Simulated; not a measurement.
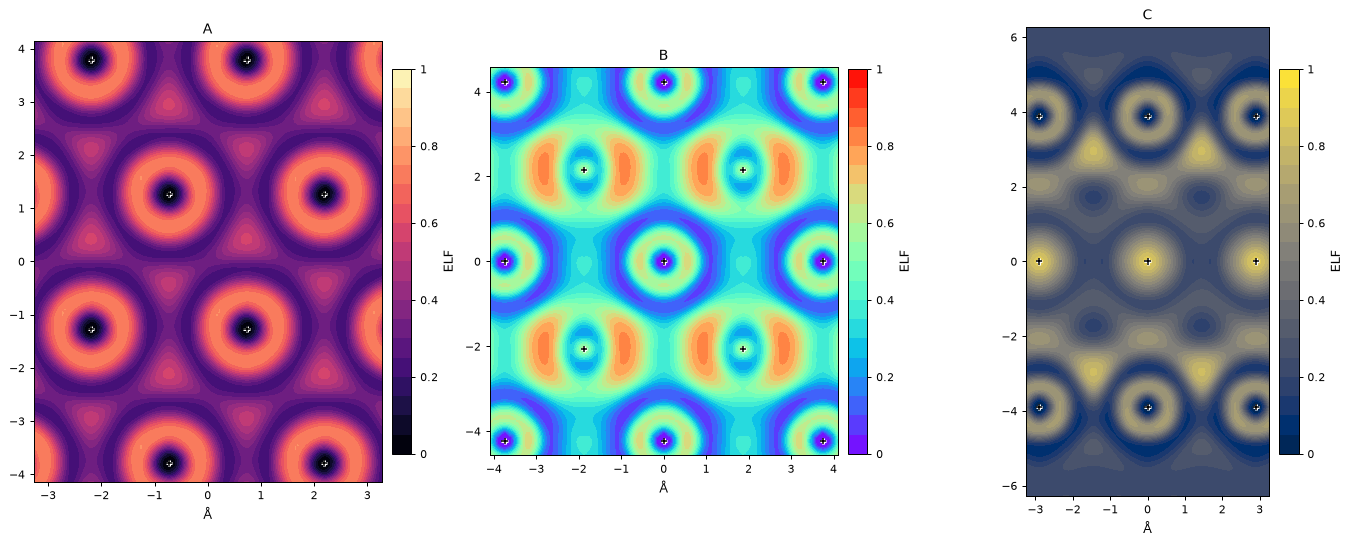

The electron localisation function of 3 systems, each on a plane through atoms (crosses mark nuclei in the plane).

Method: Kohn-Sham DFT of a periodic cell, PBEsol, built-in PAW.

System 1: Ta, the (001) plane of the conventional cell. Space group P6₃/mmc; a structure from a database of computed crystals, not necessarily the ambient phase; computed pressure about −11 GPa in this cell.

```yaml
crystal:
  lattice:
    - [2.91958, 0.00000, 0.00000]
    - [-1.45979, 2.52843, 0.00000]
    - [0.00000, 0.00000, 5.20049]
  atoms:
    - { symbol: Ta, position: [0.33333, 0.66667, 0.25000] }
    - { symbol: Ta, position: [0.66667, 0.33333, 0.75000] }
```

System 2: TiSi, the (010) plane of the conventional cell. Space group Amm2; a structure from a database of computed crystals, not necessarily the ambient phase.

System 3: Ti2Ag, the (100) plane of the conventional cell. Space group I4/mmm; a structure from a database of computed crystals, not necessarily the ambient phase.

Q: Which map belongs to which system?

A: Panel A is system 1, Ta: the plane holds Ta. Ta–Ta (2.92 Å): the ELF is about 0.30 at the midpoint. Panel B is system 2, TiSi: the plane holds Ti and Si. Ti–Si (2.79 Å): the ELF peaks at about 0.70 in the valence shell of Si, 0.9 Å from its nucleus, and is about 0.35 at the midpoint. Panel C is system 3, Ti2Ag: the plane holds Ag and Ti. Ag–Ag (2.90 Å): the ELF is about 0.20 at the midpoint (no shared electron pair shows on this line).

Wall-clock times: PBEsol single point (2 runs, 2 atoms), 6 to 7.7 s each; PBEsol cell relaxation (3 atoms), 1.8 min. They ran on 2 threads of Intel Xeon at 2.5 GHz (Skylake/Cascade Lake). Launch command: `dft run input.yaml --threads 2 --pin off --max-ram 5632MiB --backend cpu --events-out ev --progress --plain --runs-dir out`. The times give a sense of scale, and aren't a controlled comparison. The hosts were shared, so the times are rough. The program was a development build.
